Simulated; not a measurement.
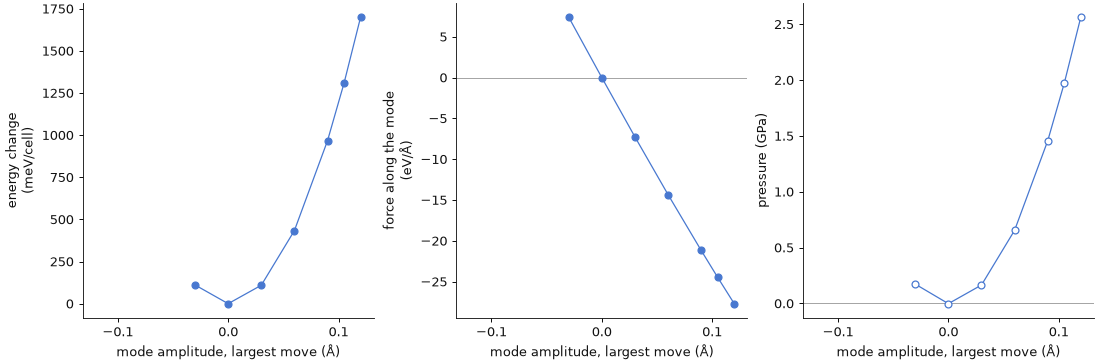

The plot gives the computed energy change, force along the mode and pressure against mode amplitude for C, space group Im-3m (No. 229).

Structure:
```xyz
8
Lattice="-2.4104 2.4104 2.4104 2.4104 -2.4104 2.4104 2.4104 2.4104 -2.4104" Properties=species:S:1:pos:R:3 pbc="T T T"
C    -0.7845    0.7845    0.7845
C     1.6259    1.6259    1.6259
C     0.7845   -0.7845    0.7845
C     0.7845    0.7845   -0.7845
C     1.6259   -1.6259    1.6259
C     0.7845    0.7845    0.7845
C    -1.6259    1.6259    1.6259
C     1.6259    1.6259   -1.6259
```

Displacement pattern for amplitude 1 (x, y, z for each atom, in the order of the cell):
```json
{"atom": "C1", "x": "0.06", "y": "0.76", "z": "-0.65"}
{"atom": "C2", "x": "0.06", "y": "0.65", "z": "-0.76"}
{"atom": "C3", "x": "0.71", "y": "0.10", "z": "-0.10"}
{"atom": "C4", "x": "-0.59", "y": "0.00", "z": "0.00"}
{"atom": "C5", "x": "-0.71", "y": "-0.10", "z": "0.10"}
{"atom": "C6", "x": "-0.06", "y": "-0.65", "z": "0.76"}
{"atom": "C7", "x": "-0.06", "y": "-0.76", "z": "0.65"}
{"atom": "C8", "x": "0.59", "y": "0.00", "z": "0.00"}
```

Method: a normal mode of the cell frozen into a crystal at growing amplitude, by plane-wave density functional theory with PAW datasets, free energies less that of the undisturbed cell, pressure positive in compression; scalar-relativistic. Level: LDA, no spin polarisation.

```json
{"setting": "wave cutoff", "value": "420 eV"}
{"setting": "k mesh", "value": "8×8×8"}
{"setting": "occupations", "value": "Gaussian"}
{"setting": "smearing width", "value": "0.05 eV"}
{"setting": "k shift", "value": "(0, 0, 0) (mesh steps)"}
{"setting": "start", "value": "relaxed"}
```

The points at mode amplitude −0.120 Å, −0.090 Å and −0.060 Å are left out of the plot. What values does the calculation give there?

| mode amplitude, largest move (Å) | energy change (meV/cell) | force along the mode (eV/Å) | pressure (GPa) |
| --- | --- | --- | --- |
| −0.120 | 1791.8 | 29.9 | 3.078 |
| −0.090 | 1005.8 | 22.4 | 1.674 |
| −0.060 | 445.4 | 14.9 | 0.720 |

Timing: 10 of the runs behind this (LDA single point; inputs of 8 atoms) took 1.6 to 3.5 s of wall time each (median 1.7 s), on 2 threads of AMD EPYC 9R45 (Zen 5) or Intel Xeon at 2.5 GHz (Skylake/Cascade Lake). Launch command: `dft run input.yaml --threads 2 --pin off --max-ram 5120MiB --backend cpu --events-out ev --progress --plain --runs-dir out`. The hosts were shared, so the times are rough. The program was a development build.
